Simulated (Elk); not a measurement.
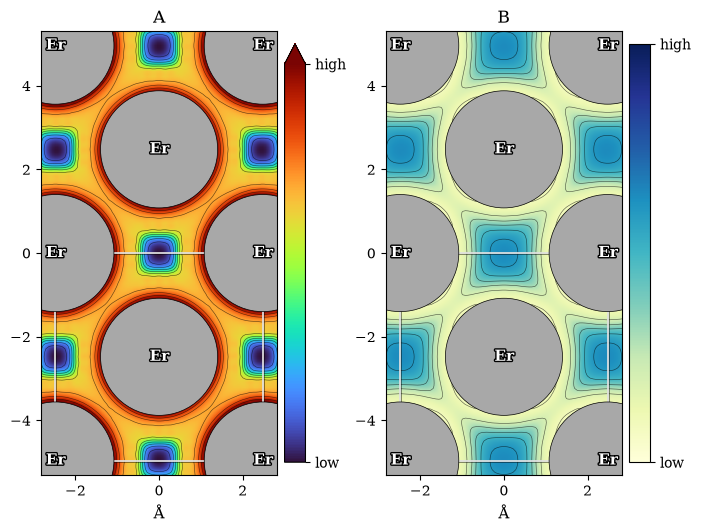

Er: 2 fields on the (100) plane of the conventional cell, with unlabelled colour scales. Grey discs cover the atomic cores.

Space group Fm-3m; a cell that goes back to a database of computed crystals (as listed there, or changed since), not necessarily the ambient phase; the SCF solution may not be the lowest one; no Hubbard U on the f states and no spin–orbit coupling; spin-polarised.

Level of theory: Kohn-Sham DFT of a periodic cell, PBE, APW+lo converged in Elk.

The panels show electron density and electron localisation function in some order. Assign them.

Panel A: electron density. Panel B: electron localisation function. From the grid: Er–Er (3.51 Å): ρ is about 0.1 e/Å³ halfway; the ELF is about 0.15 at the midpoint: no shared electron pair shows on this line.

The PBE single point behind this took 63 s (wall time) on 4 threads of Arm Neoverse V1. Command: `OMP_NUM_THREADS=4 elk`. The host was shared, so the time is rough.
